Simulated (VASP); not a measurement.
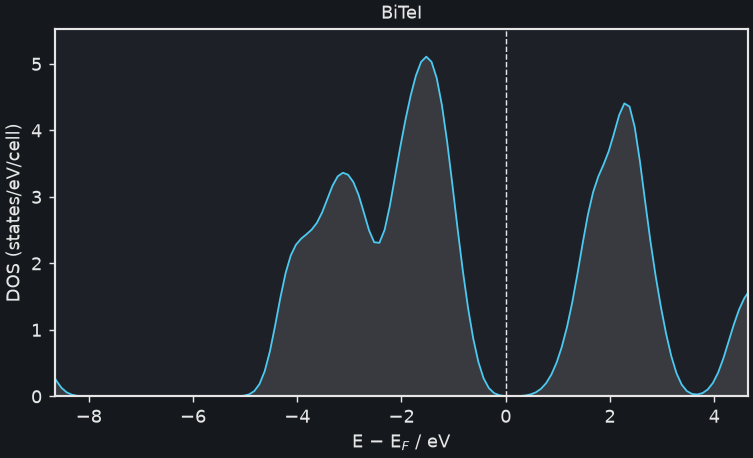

Density of states. Energies are counted from the Fermi level, put mid-gap where there is a gap. The DOS curve is built from the levels of the k mesh with Gaussians 0.55 eV wide, which also blur the band edges; ripples of that width can come from the mesh.

System: BiTeI, space group P3m1 (No. 156), 3 atoms in the cell.

```
Bi Te I
1.0
     4.42752    0.00000    0.00000
    -2.21376    3.83434    0.00000
     0.00000    0.00000    7.54776
Bi Te I
1 1 1
Direct
  0.00000 0.00000 0.92289
  0.66667 0.33333 0.69751
  0.33333 0.66667 0.19891
```

Method: PBE, VASP PAW PBE potentials, release 64 (Bi_d, Te, I), no spin polarisation, no spin-orbit coupling, 9×9×4 k mesh, 520 eV cutoff, Gaussian smearing of 0.03 eV (VASP 6.6.1).

**Metal or insulator, going by the density of states?**

There is a gap; over the k points computed it is 1.31 eV (indirect; the smallest direct gap on the k mesh is 1.47 eV).

**Where is the tallest peak of the filled states in the window?**

Within the window shown, the tallest peak of the filled states lies 0.9 eV under the valence-band top, at about 5.1 states per eV and cell.

Spin-orbit coupling is left out, which matters for Bi, I and Te. The cell was derived from a database entry in an earlier step, so it needn't be the measured one.

Cost: the PBE band structure behind this (3 atoms in its input) needed 3.9 min on one MPI rank of Intel Xeon Platinum 8488C (Sapphire Rapids). The command was `mpirun -np 1 vasp_std > vasp.out`. The host was shared, so the time is rough.
